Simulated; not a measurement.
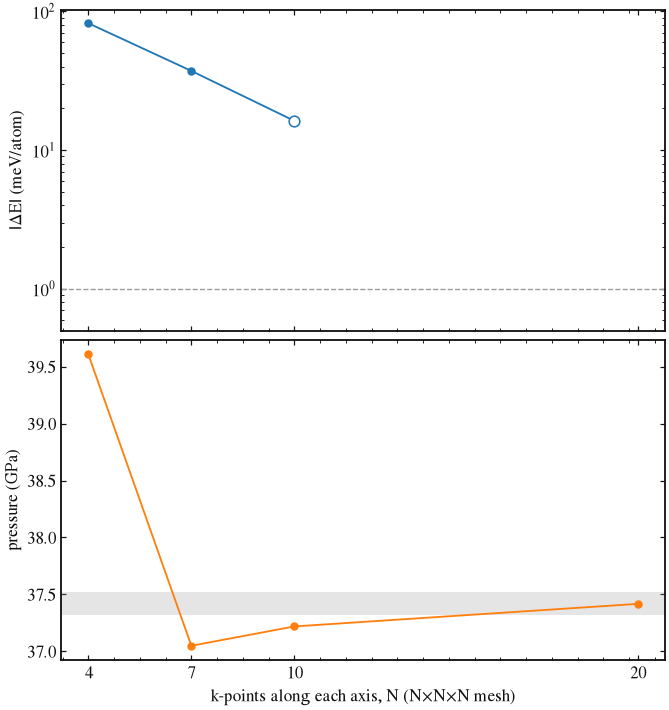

One cell, run at 4 values of the k-point mesh.
- system: Tl (Fm-3m, 1 atom in the cell; far from its equilibrium volume)
- method: unnamed code, DFT, PBE, all-electron LAPW, scalar-relativistic; cutoff 216.83 eV, Fermi–Dirac smearing of 0.05 eV
ΔE is the free energy less its value at the densest setting, 20×20×20.
Dashed lines or grey bands mark the tolerance: 1 meV/atom and 0.1 GPa.
On logarithmic panels, open markers lie below the reference value and filled ones above.

> From which setting is the free energy converged to 1 meV/atom?

The free energy at the last setting but one, 10×10×10, is still more than 1 meV/atom from the densest setting's value, so the scan doesn't show it converged. It is off by 82 meV/atom at 4×4×4, 37 meV/atom at 7×7×7 and 16 meV/atom at 10×10×10.

> And the pressure, to 0.1 GPa?

The pressure at the last setting but one, 10×10×10, is still more than 0.1 GPa from the densest setting's value, so the scan doesn't show it converged. It is 39.6 GPa at 4×4×4, 37.0 GPa at 7×7×7, 37.2 GPa at 10×10×10 and 37.4 GPa at 20×20×20.

Time and hardware: 4 timed runs behind this needed 1.6 to 22 s of wall time each, on one thread (processor not recorded). The program was a development build.
